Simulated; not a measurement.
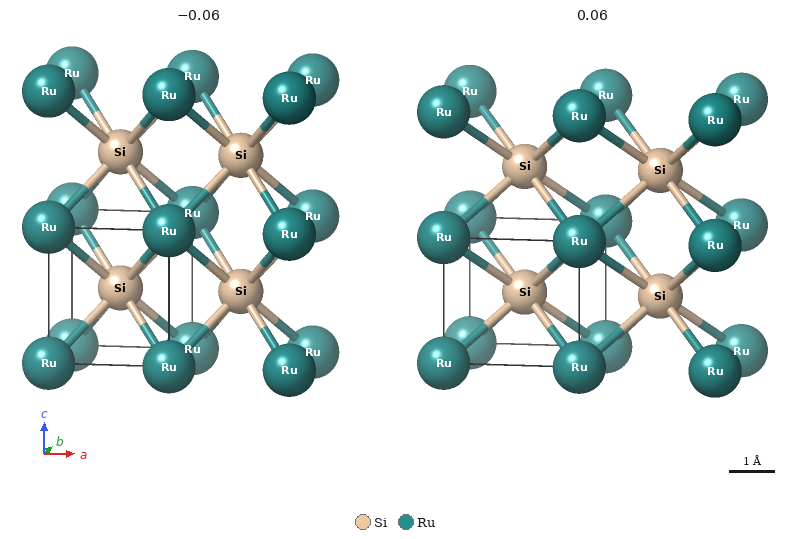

Solid SiRu (set up in Pm-3m), under biaxial strain in the a–b plane (c relaxed, atoms fixed by symmetry), with energies (extrapolated to zero smearing) counted from the relaxed crystal, which is the row at zero. The picture shows the first and the last member. A ball-and-stick model of the cell of the calculation, repeated 2 × 1 × 2 with one cell outlined, seen slightly off an axis.

Computed with an electronic-structure code: DFT PBE, scalar-relativistic, plane waves, PAW. Set-up: plane-wave cutoff 420 eV; k-point mesh 18 × 18 × 18; occupations gaussian; smearing width 0.1 eV; no spin polarisation; force threshold 0.008 eV/Å.

```
strain  energy (meV/atom)  a (Å)  c (Å)
 −0.06             174.14  2.760  3.098
 −0.04                  ?      ?      ?
 −0.02              19.02  2.877  2.971
   0.0               0.00  2.936  2.936
  0.02              16.86  2.995  2.909
  0.04              64.35  3.053  2.884
  0.06             137.66  3.112  2.862
```

One row is withheld. What does the calculation give there?

Answer. A parabola through three neighbouring rows (−0.06, −0.02, 0.0) gives, with Lagrange weights, (0.3333)(174.14) + (1.0000)(19.02) + (−0.3333)(0.00) = 77.06 meV/atom. The calculation gives 77.49 meV/atom (a = 2.819 Å, c = 3.015 Å). The estimate is 0.43 meV/atom too low. From the first member to the last: Ru–Ru 2.760 → 3.112 Å, Si–Si 2.760 → 3.112 Å, Ru–Ru 3.098 → 2.862 Å.

The whole series:

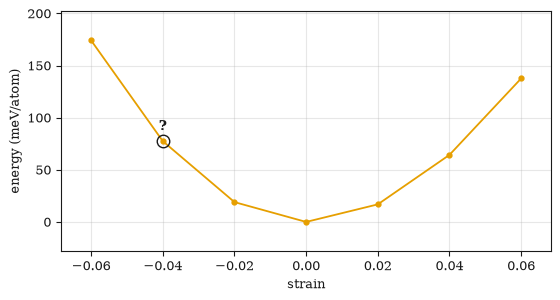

Wall-clock times with 2 atoms in the input, where recorded: PBE single point, 7.6 s; PBE cell relaxation (6 runs), 69 s to 1.7 min each. They ran on one thread (processor not recorded). Launch command: `dft run input.yaml --threads 1 --pin off --max-ram 1331MiB --backend cpu --events-out ev --progress --plain --runs-dir out`. This isn't a like-for-like benchmark. The program was a development build.
